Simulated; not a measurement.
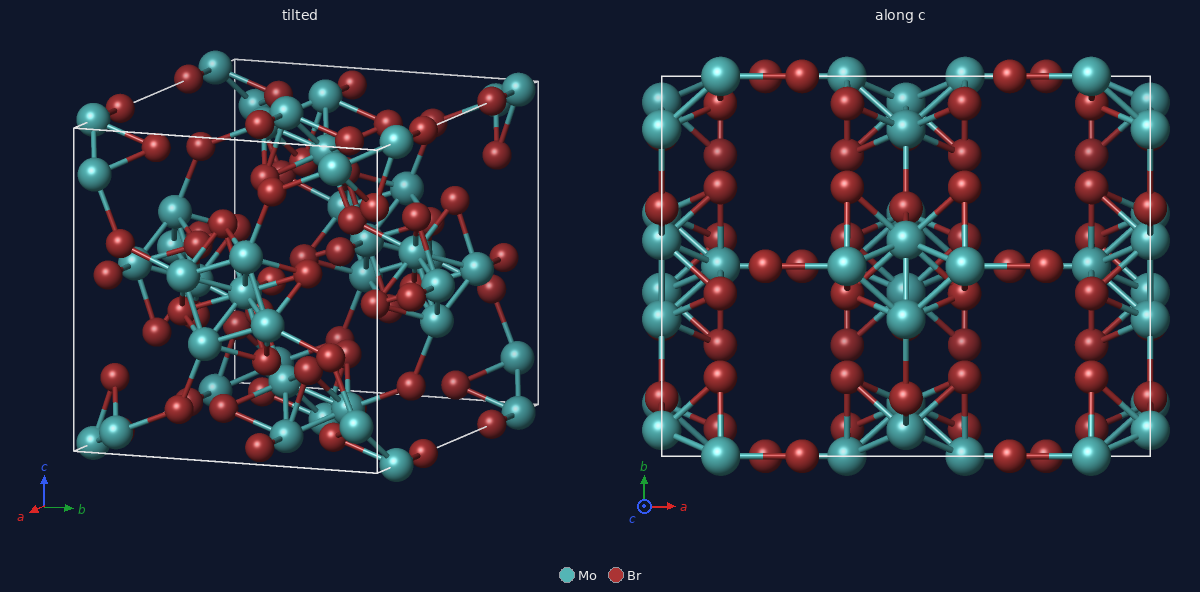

Structure drawing (ball-and-stick), viewed slightly off an axis and along the c axis. The frame is the conventional unit cell; atoms at its boundary are shown with their periodic copies.

The lattice constants are a = 15.38 Å, b = 11.95 Å, c = 11.96 Å, α = 90.00°, β = 90.00°, γ = 90.00°.

Bonds shown: Br–Mo up to 3.30 Å, Mo–Mo up to 2.83 Å (cut-off distances).

The composition is MoBr2.

Question: Which Bravais lattice does it have?

Answer: Base-centred orthorhombic.

Question: To which atoms is each Mo bonded?

Answer: Five Br and four Mo (about 2.6 to 2.7 Å to Br, 2.6 Å to Mo).

Question: What is the topology of the bonding, in broad terms?

Answer: The contacts within bonding distance build MoBr2 layers parallel to (100).

The initial geometry was a structure listed in the Materials Project. Earlier steps of the study may have refined or changed the cell and positions. It was the input of a calculation with the program.

The PBE single point behind this (36 atoms in its input) took 24 s on 8 threads of Intel Xeon 6975P-C (Granite Rapids), with a peak memory of 7.3 GiB. The host was shared, and the program was a development build.
